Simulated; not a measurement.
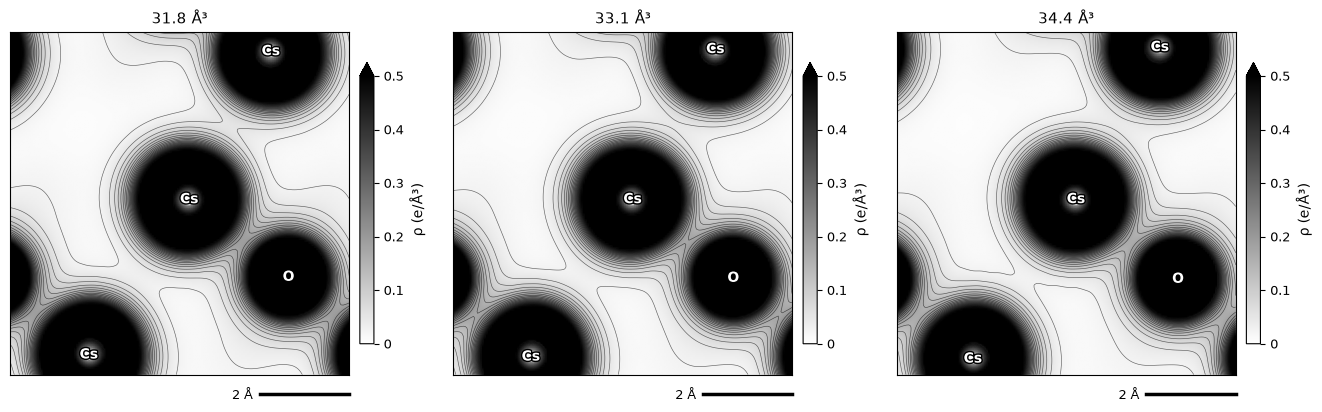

Cs$_{2}$O. The valence charge density (pseudo) of cells scaled evenly to different volumes (given per atom above each panel), on the (101̄) plane of each (indices in the axes of the cell below), at one length scale and on one colour scale.

The calculation used Kohn-Sham DFT of a periodic cell, PBE, built-in PAW.

The largest cell:

```xyz
3
Lattice="4.3120 0.0000 0.0000 -2.1560 1.2448 6.4133 2.1560 -3.7343 0.0000" Properties=species:S:1:pos:R:3 pbc="T T T"
Cs    4.3120   -2.4895    1.4879
Cs    0.0000    0.0000    4.9254
O     0.0000    0.0000    0.0000
```

| volume (Å³/atom) | Cs–O contact in the plane (Å) | ρ at its midpoint (e/Å³) | pressure (GPa) | gap on the mesh (eV) | 
| --- | --- | --- | --- | --- |
| 31.78 | 2.824 | 0.208 | 2.1 | 1.32 | 
| 33.10 | 2.863 | 0.194 | 1.0 | 1.18 | 
| 33.76 | 2.882 | ? | ? | ? | 
| 34.42 | 2.900 | 0.180 | 0.1 | 1.05 | 

Question: What values belong in the row with question marks?

Answer: Over the known rows ln ρ falls by 1.90 per Å of Cs–O distance (a least-squares line), which gives 0.187 e/Å³ at 2.882 Å; the calculation gives 0.187 e/Å³. For the pressure, a straight line in volume between the neighbouring rows gives 0.6 GPa; the calculation gives 0.5. For the gap on the mesh, a straight line in volume between the neighbouring rows gives 1.12 eV; the calculation gives 1.11.

Run times: 4 timed runs behind this (PBE single point; inputs of 3 atoms) needed 3 to 4 s of wall time each, on 2 threads of Intel Xeon at 2.7 GHz. Launch command: `dft run input.yaml --threads 2 --pin off --max-ram 5120MiB --backend cpu --events-out ev --progress --plain --runs-dir out`. The hosts were shared, and the program was a development build.
